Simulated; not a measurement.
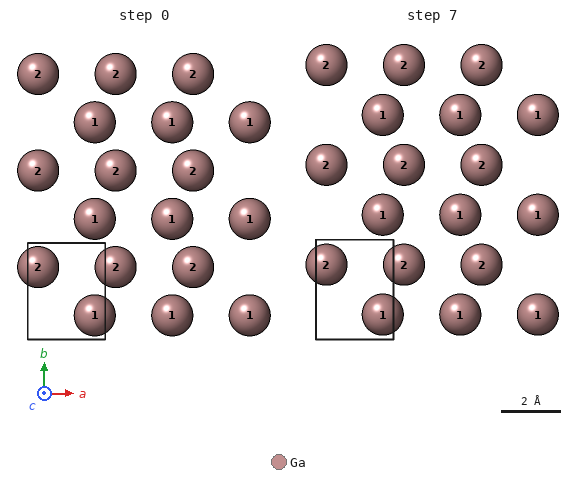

The structure of solid Ga (set up in P2_1/m) before (left) and after (right) a relaxation, at one scale.

Style: spheres-only. Shown: the cell of the calculation, repeated 3 × 3 × 1 with one cell outlined, along the c axis.

Computed with DFT PBE, scalar-relativistic, plane waves, PAW.

The input:
```yaml
crystal:
  lattice:
    - [2.7784220849, 0.0, 0.0]
    - [0.0, 3.28160879, 0.0]
    - [-1.3434310986, 0.0, 3.9902731763]
  atoms:
    - { symbol: Ga, position: [0.86540373, 0.25, 0.22983317] }
    - { symbol: Ga, position: [0.13459627, 0.75, 0.77016683] }
basis:
  ecutwfc: 420
kpoints:
  mp_grid: { grid: [16, 12, 10] }
hamiltonian:
  xc: pbe
scf:
  occupations: { method: gaussian, width: 0.1 }
output:
  forces: true
  stress: true
  eigenvalues: true
relax:
  adjacent_minimum: "off"
  f_tol: 0.005
  max_steps: 80
  cell: { stress_tol: 0.05 }
```

Describe what moved and what it gained.

After 6 accepted moves (7 points after the start) the energy has fallen by 20.6 meV per cell of the calculation. Largest force component: 0.095 eV/Å at the start, 0.0024 eV/Å at the end. Pressure: 2.98 GPa at the start and −0.01 GPa at the end. At 1 point the geometry stayed and the basis and grid were re-selected for the new cell (energy shift of 0.6 meV per cell of the calculation at most each time). The largest moves relative to the cell, 0.015 Å, are those of Ga1 and Ga2. Ga1 goes along [−1 0 2]. Cell: a 2.778 → 2.784 Å (+0.2 %), b 3.282 → 3.392 Å (+3.4 %), c 4.210 → 4.284 Å (+1.7 %). Volume +5.3 %. Among the contacts that change: Ga1–Ga2 2.814 → 2.899 Å, Ga1–Ga2 (another image) 2.838 → 2.893 Å, Ga1–Ga2 (another image) 2.710 → 2.753 Å, Ga1–Ga1 2.778 → 2.784 Å. The space group, which depends on the tolerance, stays P2_1/m (No. 11).

Timing: the PBE cell relaxation behind this (2 atoms in its input) needed 2.1 min of wall time on one thread (processor not recorded). The program was a development build.
